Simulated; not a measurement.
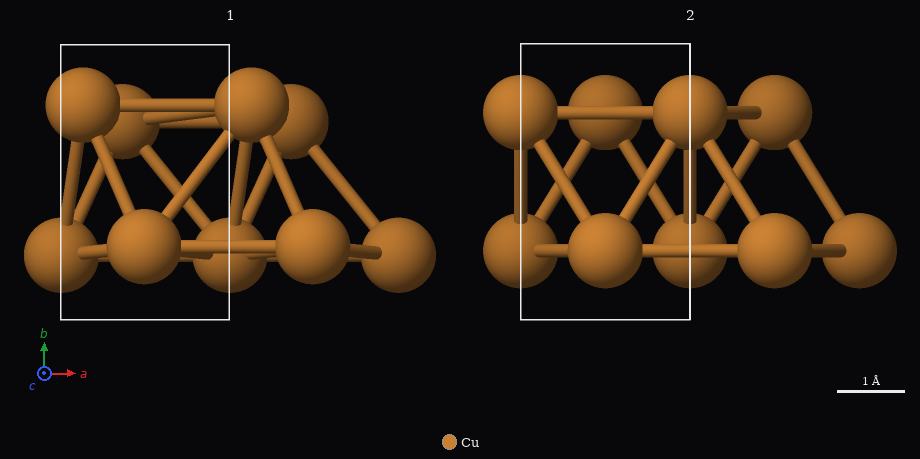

Two geometries of crystalline Cu (set up in P1), drawn at one scale. One is the start of a relaxation, the other its converged end. The picture is a ball-and-stick view of the cell of the calculation, repeated 2 × 1 × 1 with one cell outlined, seen along the c axis.

The calculation used DFT PBEsol, scalar-relativistic, plane waves, PAW. Settings: plane-wave cutoff 420 eV; k-point mesh 14 × 8 × 8; occupations gaussian; smearing width 0.15 eV; no spin polarisation; cell and atoms relaxed; force threshold 0.01 eV/Å; at most 80 steps.

### Which of the two is the end point?

Structure 2 is the relaxed one. Case: a zone-boundary wave of random shape, sigma 0.15 Å; relaxed back. The largest moves relative to the cell, 0.37 Å, are those of Cu atoms. The drawn cell changes at constant volume: a 2.521 → 2.533 Å (+0.5 %), b 4.117 → 4.132 Å (+0.4 %), c 4.366 → 4.329 Å (−0.8 %). Among the contacts that change: Cu–Cu 3.030 → 2.508 Å, Cu–Cu 2.917 → 2.507 Å, Cu–Cu 2.898 → 2.508 Å, Cu–Cu 2.142 → 2.508 Å. New near contacts form: Cu–Cu (3.03 → 2.51 Å). Within 0.06 Å the space group is P1 at the start and P6_3/mmc at the end; at a tighter tolerance it can be lower. After 5 accepted moves (6 points after the start) the energy has fallen by 1.572 eV per cell of the calculation. Largest force component: 4.3 eV/Å at the start, 0.0053 eV/Å at the end. The pressure goes from 18.68 to 0.00 GPa. The SCF was repeated once at an unchanged geometry on a basis and grid sized afresh for the cell, which shifted the energy by less than 0.05 meV per cell of the calculation at most.

The PBEsol cell relaxation behind this (4 atoms in its input) took 9.6 min on one thread of AMD EPYC 7R43 (Zen 3), with a peak memory of 0.95 GiB. Command: `dft run input.yaml --threads 1 --pin off --max-ram 2560MiB --backend cpu --events-out ev --progress --plain --runs-dir out`. The host was shared, so the time is rough. The program was a development build.
